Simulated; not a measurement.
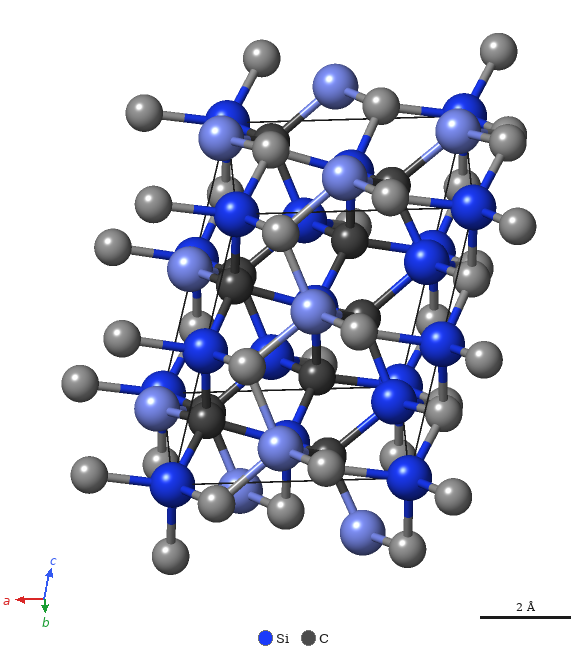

The crystal in a ball-and-stick representation, seen from a general direction. Atoms at the boundary of the unit cell (the box) are drawn once for each face, edge or corner they touch. Every bond is drawn to its end, so some atoms lie outside the box, in fainter colours.

Describe the arrangement of the atoms.

- Chemical formula SiC.
- Its symmetry is the lowest possible, P1.
- It is a distorted form of a primitive hexagonal structure, space group P6_3mc (No. 186) within 0.45 Å: wurtzite.
- The cell has 16 atoms, namely 8 Si, 8 C.
- Each Si atom is coordinated by four C in a distorted tetrahedral arrangement at about 1.8 to 2.0 Å. C is linked to four Si in a distorted tetrahedral arrangement at about 1.8 to 2.0 Å.
- The bonds build a three-dimensional framework.

The starting point was a structure as deposited in the Crystallography Open Database. The cell is a frame of a molecular-dynamics run on it. A calculation with the program used it as input.

At this level of theory the cell isn't at rest (forces up to 2.7 eV/Å), so its distances can differ from those at equilibrium, the more so the softer the solid.
